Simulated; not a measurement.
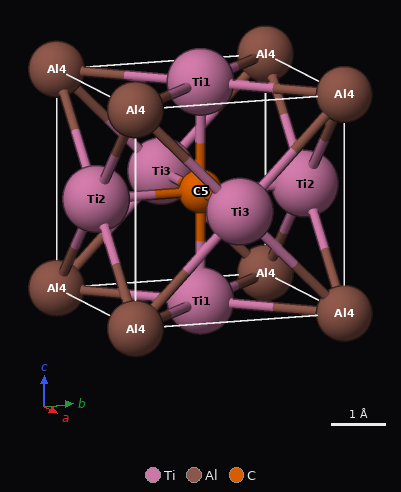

**Figure 1.** The starting structure (ball-and-stick view of the cell of the calculation, seen slightly off an axis; atoms are numbered from 1 in the order of the input).

# Ti3AlC: geometry relaxation

The run: geometry relaxation of Ti3AlC (Pm-3m, 5 atoms in the cell). Method and program: DFT PBE, scalar-relativistic, plane waves, PAW, no spin polarisation.

The structure derives from a Materials Project entry. Figures and captions count atoms from 1; the log counts them from 0 in places.

**Input file**
```yaml
crystal:
  lattice:
    - [4.16993733, 0.0, 0.0]
    - [0.0, 4.16993733, 0.0]
    - [0.0, 0.0, 4.16993733]
  atoms:
    - { symbol: Ti, position: [0.5, 0.5, 0.0] }
    - { symbol: Ti, position: [0.5, 0.0, 0.5] }
    - { symbol: Ti, position: [0.0, 0.5, 0.5] }
    - { symbol: Al, position: [0.0, 0.0, 0.0] }
    - { symbol: C, position: [0.5, 0.5, 0.5] }
basis:
  ecutwfc: 420
kpoints:
  mp_grid: { grid: [8, 8, 8] }
hamiltonian:
  xc: pbe
scf:
  occupations: { method: gaussian, width: 0.1 }
output:
  forces: true
  stress: true
  eigenvalues: true
  write_density: true
  write_potential: true
  elf: true
  volumetric_format: npy
relax:
  adjacent_minimum: "off"
  f_tol: 0.005
  max_steps: 80
  cell: { stress_tol: 0.05 }
```

Command:
```bash
dft run input.yaml --threads 2 --pin off --max-ram 5120MiB --backend cpu --events-out ev --progress --plain --runs-dir out
```

**The program's output**
```
Engine: dft, x86_64-unknown-linux-gnu
Pseudopotentials: kind: paw
Pseudopotential: Ti, paw, valence charge 12, recommended cutoff 420 eV (normal), Ti.paw
Pseudopotential: Al, paw, valence charge 3, recommended cutoff 420 eV (normal), Al.paw
Pseudopotential: C, paw, valence charge 4, recommended cutoff 420 eV (normal), C.paw
Functional definition: PBE
  parameter kappa = 0.804
  parameter beta = 0.06672455060314922
  exchange = pbe_x(kappa = kappa, mu = beta*pi^2/3)
  correlation = pbe_c(beta = beta)
Crystal: 5 atoms, lattice volume = 72.508 Å³
Basis set: ecut = 420 eV, 1365 PW (Γ), exchange–correlation on 60×60×60 points (8 copies of the dense FFT grid, shifted against one another)
Bands: 27, of which v1, the nominal top of the filled ones, is band 22 counted from 1 (21 counted from 0)
Symmetry: 48 space group operations
Space group: Pm-3m (ITA 221), of the structure as read, at distance tolerance 4.2e-5 Å
k-points: 35 of 512
Non-local potential: Ti, projectors of the file, l = 0: 3, l = 1: 2, l = 2: 3, l = 3: 1
Non-local potential: Al, projectors of the file, l = 0: 2, l = 1: 2, l = 2: 1
Non-local potential: C, projectors of the file, l = 0: 2, l = 1: 2, l = 2: 1
PAW form: soft (Blöchl's): semilocal exchange-correlation on the pseudo side does not see the compensation charge
PAW one-centre angular grid: Ti, 590 points (default); XC on 64 Gauss nodes
PAW one-centre angular grid: Al, 110 points (default); XC on 64 Gauss nodes
PAW one-centre angular grid: C, 110 points (default); XC on 64 Gauss nodes
Initial density: superposition of atomic densities (neutral atoms: chi_scale 0, normalization atom), corrected by the library's trained network
Initial wavefunctions: pseudopotential atomic-orbital guess
Functional: x = pbe(κ = 0.804, μ = 0.2195149727645171), c = pbe(β = 0.06672455060314922)
SCF iter   1: F=—  HF=-8290.483213 eV  |F-HF|=—  |Δ(HF+E_count)|=         —  Δρ=6.58e-3  dr2=4.86e-2  ethr=1.77e-3  ⟨swp⟩=4.8  Hψ=3918  notcnv=0
preconditioner: auto → Kerker (q_TF=auto, 2.501 Å⁻¹)  [metal: Δε(μ)=0.046 eV  Ē_g=4.626 eV  σ=0.100 eV  W_gap=0.25  n_scr=18 (ndim 8)  ℏωp=19.0 eV  f_vac=0.000  D(μ)=3.05/eV (n_scr^D=26)]
SCF iter   2: F=—  HF=-8290.473456 eV  |F-HF|=—  |Δ(HF+E_count)|=   9.76e-3  Δρ=2.27e-3  dr2=6.53e-3  ethr=1.13e-4  ⟨swp⟩=2.0  Hψ=1341  notcnv=0
SCF iter   3: F=—  HF=-8290.472119 eV  |F-HF|=—  |Δ(HF+E_count)|=   1.34e-3  Δρ=7.33e-4  dr2=6.72e-4  ethr=1.52e-5  ⟨swp⟩=2.0  Hψ=1108  notcnv=0  defer=1
SCF iter   4: F=—  HF=-8290.471972 eV  |F-HF|=—  |Δ(HF+E_count)|=   1.47e-4  Δρ=2.34e-4  dr2=6.22e-5  ethr=1.56e-6  ⟨swp⟩=2.0  Hψ=1162  notcnv=0  defer=1
SCF iter   5: F=—  HF=-8290.471768 eV  |F-HF|=—  |Δ(HF+E_count)|=   2.04e-4  Δρ=4.87e-5  dr2=1.42e-6  ethr=1.45e-7  ⟨swp⟩=2.0  Hψ=1224  notcnv=0  defer=1
SCF iter   6: F=-8290.471768 eV  HF=-8290.471768 eV  |F-HF|=2.45e-8  |Δ(HF+E_count)|=   8.86e-8  Δρ=8.28e-6  dr2=5.31e-8  ethr=2.33e-10  ⟨swp⟩=7.8  Hψ=5774  notcnv=0
SCF 1 converged in 6 iterations: F = -8290.471768 eV  dr2 = 5.31e-8
  greatest PAW one-centre occupation: 0.999 electrons in one spin orbital (limit 2), on the Ti atom at site 2 (counted from 0), in its partial waves of l = 0
relax step   1: F+E_penalty+E_count = -8290.47176780 eV  Δ(F+E_penalty+E_count) = +0.000e0 eV  max|allowed force component| = 3.961e-29 eV/Å  Δτ_max = 0.0000 Å  P = +0.998 GPa  Ω = 72.508 Å³  (6 SCF iters, dr2 threshold 1.00e-7 eV, accepted)
Crystal: 5 atoms, lattice volume = 73.049 Å³
Initial density: handed on by an earlier stage of this run
Initial wavefunctions: those handed on with the density
iter 1 solved again at ethr=4.79e-6 eV; its pass at ethr=3.10e-3 eV (dr2=2.06e-3 eV) is discarded
SCF iter   1: F=—  HF=-8290.473469 eV  |F-HF|=—  |Δ(HF+E_count)|=         —  Δρ=1.24e-3  dr2=1.97e-3  ethr=4.79e-6  ⟨swp⟩=2.3  Hψ=5098  notcnv=0
preconditioner: auto → Kerker (q_TF=auto, 2.498 Å⁻¹)  [metal: Δε(μ)=0.010 eV  Ē_g=4.651 eV  σ=0.100 eV  W_gap=0.06  n_scr=18 (ndim 8)  ℏωp=18.9 eV  f_vac=0.000  D(μ)=3.11/eV (n_scr^D=26)]
SCF iter   2: F=—  HF=-8290.473093 eV  |F-HF|=—  |Δ(HF+E_count)|=   3.77e-4  Δρ=3.59e-4  dr2=2.33e-4  ethr=4.58e-6  ⟨swp⟩=2.0  Hψ=1160  notcnv=0
SCF iter   3: F=—  HF=-8290.472861 eV  |F-HF|=—  |Δ(HF+E_count)|=   2.32e-4  Δρ=1.16e-4  dr2=2.49e-5  ethr=5.43e-7  ⟨swp⟩=2.0  Hψ=1168  notcnv=0
SCF iter   4: F=—  HF=-8290.472855 eV  |F-HF|=—  |Δ(HF+E_count)|=   6.27e-6  Δρ=4.98e-5  dr2=2.99e-6  ethr=5.78e-8  ⟨swp⟩=2.0  Hψ=1196  notcnv=0
iter 5 did not close the SCF: its close was put off for the readings that it lacked (scf_convergence_deferred on its scf_iter line)
SCF iter   5: F=-8290.472854 eV  HF=-8290.472854 eV  |F-HF|=5.20e-8  |Δ(HF+E_count)|=   9.80e-7  Δρ=1.22e-5  dr2=9.22e-8  ethr=6.96e-9  ⟨swp⟩=2.0  Hψ=1263  notcnv=0
SCF iter   6: F=-8290.472854 eV  HF=-8290.472854 eV  |F-HF|=4.91e-10  |Δ(HF+E_count)|=   1.23e-8  Δρ=1.44e-6  dr2=1.45e-9  ethr=2.15e-10  ⟨swp⟩=4.9  Hψ=5116  notcnv=0
SCF 2 converged in 6 iterations: F = -8290.472854 eV  dr2 = 1.45e-9
  greatest PAW one-centre occupation: 0.999 electrons in one spin orbital (limit 2), on the Ti atom at site 1 (counted from 0), in its partial waves of l = 0
relax step   2: F+E_penalty+E_count = -8290.47285355 eV  Δ(F+E_penalty+E_count) = -1.086e-3 eV  max|allowed force component| = 5.159e-29 eV/Å  Δτ_max = 0.0000 Å  P = -0.154 GPa  Ω = 73.049 Å³  energy of the carried Pulay correction = -3.262e-4 eV  (6 SCF iters, dr2 threshold 5.00e-7 eV, accepted)
Crystal: 5 atoms, lattice volume = 72.976 Å³
iter 1 solved again at ethr=8.91e-8 eV; its pass at ethr=3.10e-3 eV (dr2=3.83e-5 eV) is discarded
SCF iter   1: F=—  HF=-8290.473124 eV  |F-HF|=—  |Δ(HF+E_count)|=         —  Δρ=1.70e-4  dr2=3.67e-5  ethr=8.91e-8  ⟨swp⟩=2.4  Hψ=5130  notcnv=0
preconditioner: auto → Kerker (q_TF=auto, 2.498 Å⁻¹)  [metal: Δε(μ)=0.011 eV  Ē_g=4.666 eV  σ=0.100 eV  W_gap=0.06  n_scr=18 (ndim 8)  ℏωp=18.9 eV  f_vac=0.000  D(μ)=3.11/eV (n_scr^D=26)]
SCF iter   2: F=—  HF=-8290.472933 eV  |F-HF|=—  |Δ(HF+E_count)|=   1.91e-4  Δρ=4.69e-5  dr2=3.97e-6  ethr=8.55e-8  ⟨swp⟩=2.0  Hψ=1169  notcnv=0
SCF iter   3: F=—  HF=-8290.472933 eV  |F-HF|=—  |Δ(HF+E_count)|=   8.00e-7  Δρ=1.57e-5  dr2=4.56e-7  ethr=9.23e-9  ⟨swp⟩=2.0  Hψ=1162  notcnv=0
iter 4 did not close the SCF: its close was put off for the readings that it lacked (scf_convergence_deferred on its scf_iter line)
SCF iter   4: F=-8290.472932 eV  HF=-8290.472932 eV  |F-HF|=3.97e-8  |Δ(HF+E_count)|=   1.15e-7  Δρ=6.65e-6  dr2=5.35e-8  ethr=1.06e-9  ⟨swp⟩=2.0  Hψ=1189  notcnv=0
iter 5 did not close the SCF: its close was put off for the readings that it lacked (scf_convergence_deferred on its scf_iter line)
SCF iter   5: F=-8290.472932 eV  HF=-8290.472932 eV  |F-HF|=8.09e-10  |Δ(HF+E_count)|=   1.76e-8  Δρ=1.61e-6  dr2=1.54e-9  ethr=1.24e-10  ⟨swp⟩=2.0  Hψ=1258  notcnv=0
SCF iter   6: F=-8290.472932 eV  HF=-8290.472932 eV  |F-HF|=7.28e-12  |Δ(HF+E_count)|=  1.87e-10  Δρ=1.97e-7  dr2=2.32e-11  ethr=3.59e-12  ⟨swp⟩=3.9  Hψ=4555  notcnv=0
SCF 3 converged in 6 iterations: F = -8290.472932 eV  dr2 = 2.32e-11
relax step   3: F+E_penalty+E_count = -8290.47293244 eV  Δ(F+E_penalty+E_count) = -7.889e-5 eV  max|allowed force component| = 6.814e-30 eV/Å  Δτ_max = 0.0000 Å  P = -0.001 GPa  Ω = 72.976 Å³  energy of the carried Pulay correction = -2.825e-4 eV  (6 SCF iters, accepted)
Initial wavefunctions: pseudopotential atomic-orbital guess (no wavefunctions were taken with the density)
iter 1 solved again at ethr=1.19e-8 eV; its pass at ethr=3.10e-3 eV (dr2=5.14e-6 eV) is discarded
SCF iter   1: F=—  HF=-8290.473290 eV  |F-HF|=—  |Δ(HF+E_count)|=         —  Δρ=1.63e-4  dr2=4.48e-7  ethr=1.19e-8  ⟨swp⟩=3.3  Hψ=6503  notcnv=0
preconditioner: auto → Kerker (q_TF=auto, 2.498 Å⁻¹)  [metal: Δε(μ)=0.010 eV  Ē_g=4.664 eV  σ=0.100 eV  W_gap=0.06  n_scr=18 (ndim 8)  ℏωp=18.9 eV  f_vac=0.000  D(μ)=3.11/eV (n_scr^D=26)]
SCF iter   2: F=—  HF=-8290.473145 eV  |F-HF|=—  |Δ(HF+E_count)|=   1.45e-4  Δρ=8.27e-5  dr2=1.12e-7  ethr=1.04e-9  ⟨swp⟩=2.0  Hψ=1692  notcnv=0
SCF iter   3: F=—  HF=-8290.473158 eV  |F-HF|=—  |Δ(HF+E_count)|=   1.25e-5  Δρ=9.09e-6  dr2=8.89e-9  ethr=2.60e-10  ⟨swp⟩=2.0  Hψ=1116  notcnv=0
SCF iter   4: F=—  HF=-8290.473158 eV  |F-HF|=—  |Δ(HF+E_count)|=   1.31e-7  Δρ=9.01e-7  dr2=4.41e-10  ethr=2.07e-11  ⟨swp⟩=2.0  Hψ=1276  notcnv=0
SCF iter   5: F=—  HF=-8290.473158 eV  |F-HF|=—  |Δ(HF+E_count)|=  2.73e-11  Δρ=4.71e-7  dr2=1.04e-10  ethr=1.03e-12  ⟨swp⟩=2.0  Hψ=1126  notcnv=0
SCF iter   6: F=-8290.473158 eV  HF=-8290.473158 eV  |F-HF|=1.82e-12  |Δ(HF+E_count)|=  2.73e-11  Δρ=5.87e-8  dr2=3.36e-12  ethr=1.00e-12  ⟨swp⟩=5.0  Hψ=3672  notcnv=0
SCF 4 converged in 6 iterations: F = -8290.473158 eV  dr2 = 3.36e-12
relax step   4: F+E_penalty+E_count = -8290.47315801 eV  Δ(F+E_penalty+E_count) = -2.256e-4 eV  max|allowed force component| = 3.389e-30 eV/Å  Δτ_max = 0.0000 Å  P = +0.003 GPa  Ω = 72.976 Å³  stress off target by 3.17e-3 GPa  SCF on the basis re-selected at this cell (its energy is not comparable with the rows above)  (6 SCF iters)
```

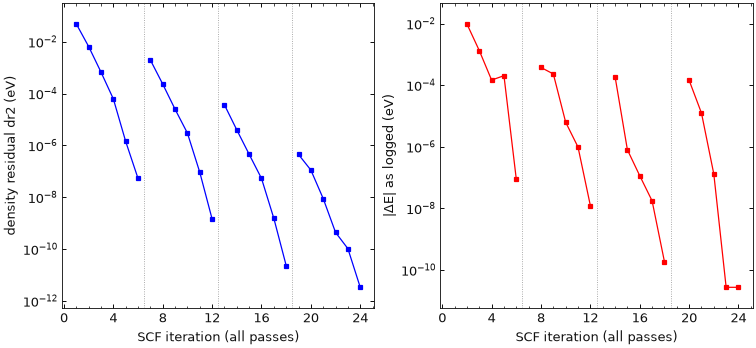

**Figure 2.** Convergence of the self-consistent field: density residual dr2 and size of the energy change against the SCF iteration. The dotted lines part the SCF passes of the relaxation: geometry steps, rejected trials and re-solves on a re-selected basis. The passes take 6, 6, 6 and 6 iterations.

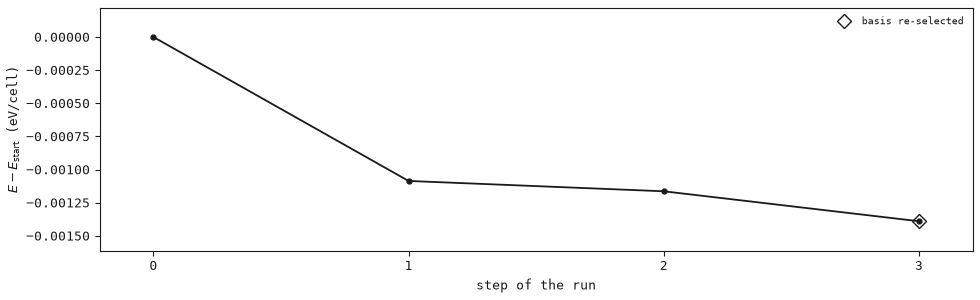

**Figure 3.** Progress of the relaxation, step by step (the first geometry is step 0 here and step 1 in the log). The atoms keep their places relative to the cell (all moves are under 0.005 Å). The volume changes by +0.6 %, with a = b = c 4.170 → 4.179 Å (+0.2 %). Among the contacts that change: Ti1–Al4 2.949 → 2.955 Å, Ti1–C5 2.085 → 2.089 Å. The space group stays Pm-3m (No. 221). The energy falls by 1.2 meV per cell of the calculation in 2 geometry steps. All forces vanish by symmetry, so only the cell relaxes. The pressure goes from 1.00 to 0.00 GPa. A last SCF at the same geometry on a re-selected plane-wave basis shifts the energy by −0.2 meV per cell of the calculation. (Atoms are counted from 1 in the order of the input.)

```
basis re-selected at this cell: Δ(F+E_penalty+E_count) = -2.256e-4 eV, ΔP = +0.005 GPa vs the last step (what re-selecting the basis moved, of the pressure what is left beyond the Pulay correction that the steps carried, after the strain that the cell walked since its last selection, with what the two solves' SCF thresholds leave and, on support functions, any second-order correction that the steps lacked; it is no measure of the basis error at this ecutwfc). This SCF's stress stands 3.17e-3 GPa from its target on what of the cell is left free (relax.cell.stress_tol is 5.00e-2 GPa) and its largest allowed force component is 3.39e-30 eV/Å (relax.f_tol is 5.00e-3 eV/Å): within both
SCF converged after 6 iterations
Free energy (F): -8290.473158 eV
Harris-Foulkes:  -8290.473158 eV  (|F-HF|=1.82e-12)
Internal energy: -8290.457616 eV  (E = F + TS)
E sigma→0 (E₀):  -8290.465387 eV
Entropy (-TS):   -0.015542 eV (-3.108 meV/atom)
Fermi energy:    12.298488 eV
--- Per-component energies (eV) ---
  E_band       = -478.581328
  E_kinetic    = 931.185420
  E_local      = -3092.357369  (includes V_loc(G=0)·N_el)
  E_nonlocal   = 59.136501
  E_hartree    = 1301.053858
  E_xc         = -382.324233
  E_vxc        = -457.272759  (∫ρ·V_xc dr)
  E_paw        = -3708.470710  (= ΣΔE_a)
  E_vpaw       = -521.381190  (= ΣTr[D̂ρ^β])
  E_aug_tail   = 0.000409  (compensation charges beyond the density's cutoff)
  E_ewald      = -3398.681492
  E_smearing   = -0.015542  (= −TS)
  E_closure    = 0.000000  (closes the sum)
  Σ components = -8290.473158   (vs F -8290.473158, Δ=0.00e0)
--- Forces (eV/Å), atoms counted from 1 ---
  atom   1  Ti     0.00000000    -0.00000000    -0.00000000
  atom   2  Ti     0.00000000    -0.00000000     0.00000000
  atom   3  Ti    -0.00000000    -0.00000000     0.00000000
  atom   4  Al    -0.00000000    -0.00000000     0.00000000
  atom   5  C      0.00000000    -0.00000000     0.00000000
  max |Σ_I F_I| component: 9.51e-30 eV/Å
--- Stress (GPa, compression-positive) ---
        0.003175       0.000000       0.000000
        0.000000       0.003175       0.000000
        0.000000       0.000000       0.003175
  P = ⅓ Tr σ = 0.0032 GPa (0.032 kbar)
--- Band table (eV; the first three rows and the last of 35) ---
  k-point 0: bands = ["-44.6459", "-44.5378", "-44.5378", "-21.0876", "-21.0876", "-21.0876", "-20.8443", "-20.8443", "-20.8443", "-20.6690", "-20.6690", "-20.6690", "0.4721", "5.3711", "10.3635", "10.3635", "10.3635", "10.5151", "10.5151", "10.8033", "10.8033", "10.8033", "13.6579", "13.6579", "13.6579", "14.4067", "14.4067"]
  k-point 1: bands = ["-44.6423", "-44.5415", "-44.5378", "-21.0786", "-21.0786", "-21.0740", "-20.8471", "-20.8471", "-20.8454", "-20.6864", "-20.6755", "-20.6755", "0.5744", "5.4663", "9.7169", "10.2017", "10.2017", "10.6458", "10.6893", "10.8577", "10.8644", "10.8644", "13.5712", "13.5728", "13.5824", "13.5824", "14.4128"]
  k-point 2: bands = ["-44.6321", "-44.5516", "-44.5377", "-21.0541", "-21.0541", "-21.0347", "-20.8561", "-20.8561", "-20.8480", "-20.7350", "-20.6914", "-20.6914", "0.8435", "5.7025", "8.8720", "9.9423", "9.9423", "10.3019", "10.8722", "10.8722", "11.0041", "11.0072", "13.0180", "13.3477", "13.5927", "13.5927", "14.4152"]
  k-point 34: bands = ["-44.5733", "-44.5733", "-44.5733", "-21.2834", "-21.0544", "-21.0544", "-21.0544", "-20.7158", "-20.7158", "-20.7158", "-20.6320", "-20.6320", "3.0529", "7.0540", "7.0540", "7.0540", "7.1551", "10.7697", "10.7697", "10.7697", "12.3703", "12.3703", "12.3703", "12.7486", "12.7486", "12.7486", "14.1309"]
--- Relaxed structure (3 steps of the walk, 3 accepted, 1 SCFs on fresh bases) ---
  F+E_penalty+E_count = -8290.47315801 eV   max|allowed force component| = 3.389e-30 eV/Å   (the final SCF, on the basis selected at the relaxed cell)
  cell:  # Å, volume = 72.9759 Å³
    - [4.178879715561594, 6.018531076210112e-36, 1.6049416203226964e-34]
    - [-5.817913373669775e-35, 4.178879715561594, -4.81482486096809e-35]
    - [1.6049416203226964e-34, -4.81482486096809e-35, 4.178879715561594]
  atoms:
    - { symbol: Ti, position: [0.5, 0.5, -3.0069052409785763e-38] }
    - { symbol: Ti, position: [0.5, -1.8642812494534934e-37, 0.5] }
    - { symbol: Ti, position: [3.6082862865766316e-37, 0.5, 0.5] }
    - { symbol: Al, position: [1.2027620964683581e-37, 5.412429434377151e-38, -6.013810478701274e-38] }
    - { symbol: C, position: [0.5, 0.5, 0.5] }
```

**Trajectory as extended XYZ (Å, eV, eV/Å), 4 frames, from step=1 to step=4**
```
5
Lattice="4.1699 0.0000 0.0000 0.0000 4.1699 0.0000 0.0000 0.0000 4.1699" Properties=species:S:1:pos:R:3:forces:R:3 step=1 energy=-8290.47177 pressure_GPa=1.00
Ti    2.0850    2.0850    0.0000    0.0000   0.0000   0.0000
Ti    2.0850    0.0000    2.0850    0.0000   0.0000   0.0000
Ti    0.0000    2.0850    2.0850    0.0000   0.0000   0.0000
Al    0.0000    0.0000    0.0000    0.0000   0.0000   0.0000
C     2.0850    2.0850    2.0850    0.0000   0.0000   0.0000
5
Lattice="4.1803 0.0000 0.0000 0.0000 4.1803 0.0000 0.0000 0.0000 4.1803" Properties=species:S:1:pos:R:3:forces:R:3 step=2 energy=-8290.47285 pressure_GPa=-0.15
Ti    2.0901    2.0901    0.0000    0.0000   0.0000   0.0000
Ti    2.0901    0.0000    2.0901    0.0000   0.0000   0.0000
Ti    0.0000    2.0901    2.0901    0.0000   0.0000   0.0000
Al    0.0000    0.0000    0.0000    0.0000   0.0000   0.0000
C     2.0901    2.0901    2.0901    0.0000   0.0000   0.0000
5
Lattice="4.1789 0.0000 0.0000 0.0000 4.1789 0.0000 0.0000 0.0000 4.1789" Properties=species:S:1:pos:R:3:forces:R:3 step=3 energy=-8290.47293 pressure_GPa=-0.00
Ti    2.0894    2.0894    0.0000    0.0000   0.0000   0.0000
Ti    2.0894    0.0000    2.0894    0.0000   0.0000   0.0000
Ti    0.0000    2.0894    2.0894    0.0000   0.0000   0.0000
Al    0.0000    0.0000    0.0000    0.0000   0.0000   0.0000
C     2.0894    2.0894    2.0894    0.0000   0.0000   0.0000
5
Lattice="4.1789 0.0000 0.0000 0.0000 4.1789 0.0000 0.0000 0.0000 4.1789" Properties=species:S:1:pos:R:3:forces:R:3 step=4 energy=-8290.47316 pressure_GPa=0.00
Ti    2.0894    2.0894    0.0000    0.0000   0.0000   0.0000
Ti    2.0894    0.0000    2.0894    0.0000   0.0000   0.0000
Ti    0.0000    2.0894    2.0894    0.0000   0.0000   0.0000
Al    0.0000    0.0000    0.0000    0.0000   0.0000   0.0000
C     2.0894    2.0894    2.0894    0.0000   0.0000   0.0000
```

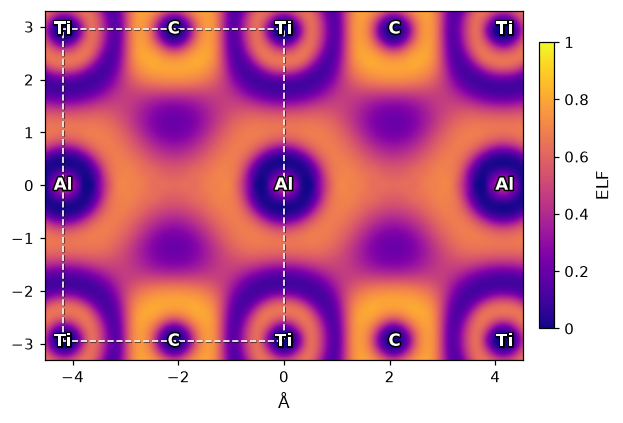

**Figure 4.** Electron localisation function on the (011̄) plane of the conventional cell. The plane passes through Ti, Al and C nuclei. Ti–C (2.09 Å): the ELF is about 0.20 at the midpoint; no shared pair; the contact is polar. Ti–Al (2.95 Å): the ELF is about 0.40 at the midpoint; no localised pair between them. The strong features right at Ti lie inside the PAW spheres (semicore, d or f shells) and say nothing about bonding. The fields are those of the smooth PAW valence density.

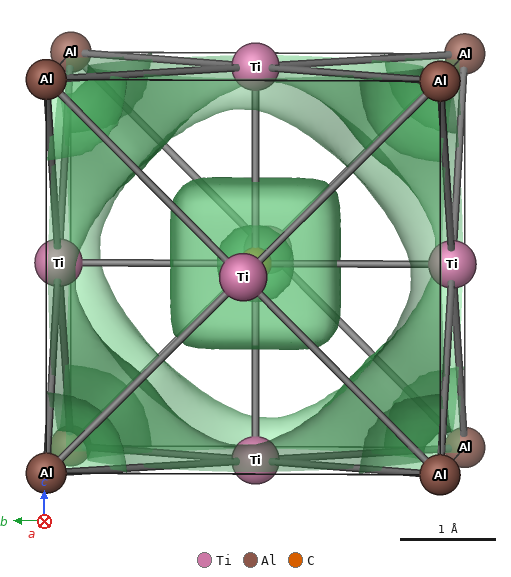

**Figure 5.** Isosurface of the ELF at 0.55 (green), seen at an oblique angle. Only the valence region is drawn (cores and ρ < 0.01 e/Å³ removed). Sticks mark near contacts. The outline is the cell set on symmetry axes. Values along some short contacts: Ti–C (2.09 Å): the ELF is about 0.20 at the midpoint (no shared pair; the contact is polar). Ti–Al (2.95 Å): the ELF is about 0.40 at the midpoint (no shared electron pair).

**Results in brief**

| quantity | value |
| --- | --- |
| outcome | converged |
| space group (tolerance 0.01 Å) | Pm-3m (221) |
| electrons treated | 43 |
| free energy | −8290.4732 eV |
| Fermi energy | 12.298 eV |
| gap on the k-point mesh | none (metallic) |
| pressure | 0.00 GPa |
| final volume | 72.98 Å³ |
| largest force (length of the vector) at the end | under 0.001 eV/Å |
| final cell | a = 4.179 Å, b = 4.179 Å, c = 4.179 Å, α = 90.00°, β = 90.00°, γ = 90.00° |
| hardware | 2 threads of Intel Xeon @ 2.50GHz (Skylake/Cascade Lake), 32 GiB of memory available, shared host |
| wall time | 11 s (CPU time 22 s) |
| peak memory | 0.47 GiB |
